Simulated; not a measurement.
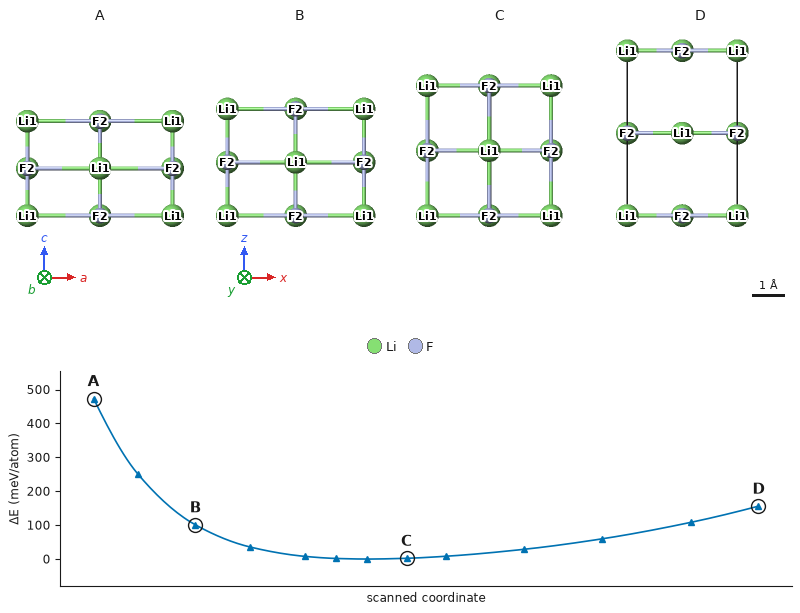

A scan of a crystal of LiF (Fm-3m) along one coordinate. x, y and z are the Cartesian axes of the input. Style: ball-and-stick. Shown: the conventional cell (4 times the calculation's cell), along the b axis. Lengths and directions refer to the drawn axes.

Theory: DFT LDA, scalar-relativistic, plane waves, PAW. (plane-wave cutoff 420 eV; k-point mesh 12 × 12 × 12; occupations gaussian; smearing width 0.05 eV; no spin polarisation). Energies (free energies at the smearing named) are counted from the cell as listed in its source, which wasn't relaxed.

### What is being scanned?

The ratio of the cell's length along z to its lengths across, counted as 1 for the reference, is changed at fixed volume (a tetragonal or Bain path), with the atoms kept at their fractional coordinates. In the frames the relative ratio is 0.65 (A), 0.78 (B), 1.05 (C), 1.50 (D). The lowest computed point lies at the relative ratio 1.00 (0 meV/atom). The unrelaxed reference is under a pressure of −6.5 GPa. The distortion takes the space group from Fm-3m to I4/mmm. At the relative ratio 1.50 the cell of the drawing goes a 4.028 → 3.519 Å, b 4.028 → 3.519 Å, c 4.028 → 5.278 Å.

Run times: 13 of the runs behind this (LDA single point; inputs of 2 atoms) took 1.5 to 3.8 s of wall time each (median 2.8 s), on one thread (processor not recorded). The program was a development build.
